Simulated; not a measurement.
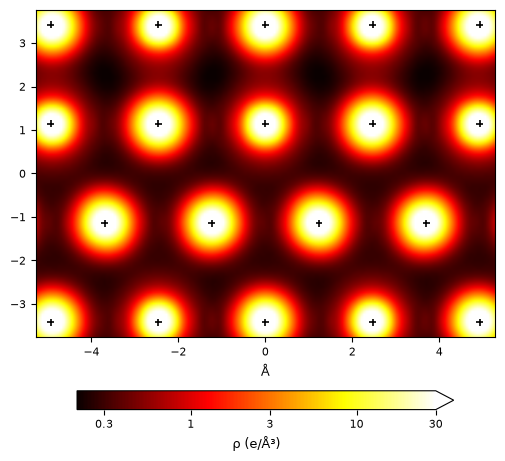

The valence electron density on a plane through atoms (crosses mark nuclei in the plane).

Level of theory: DFT PBEsol, scalar-relativistic, plane waves, PAW.

Candidates:
A. Zr$_{2}$Au, a = 3.27 Å, b = 3.27 Å, c = 11.53 Å, α = 90.00°, β = 90.00°, γ = 90.00°. Space group I4/mmm; computed without spin polarisation.
B. Co$_{2}$Ge, a = 3.95 Å, b = 3.95 Å, c = 4.93 Å, α = 90.00°, β = 90.00°, γ = 120.00°. Space group P6₃/mmc; a cell that goes back to a database of computed crystals (as listed there, or changed since), not necessarily the ambient phase; computed without spin polarisation.
C. YTiGe, a = 3.99 Å, b = 3.99 Å, c = 15.31 Å, α = 90.00°, β = 90.00°, γ = 90.00°. Space group I4/mmm; computed without spin polarisation.

Q: Which candidate gave the map?

A: Candidate B: Co$_{2}$Ge on the (110) plane of the conventional cell, which holds Co and Ge. Co–Ge (2.28 Å): the density is about 0.53 e/Å³ at the midpoint. Co–Co (2.47 Å): the density is about 0.37 e/Å³ at the midpoint.

Timing: 3 timed runs behind this (PBEsol cell relaxation; inputs of 3 to 6 atoms) took 2 to 3.8 min of wall time each, on one thread of various Arm Neoverse and Intel Xeon processors. The hosts were shared, and the program was a development build.
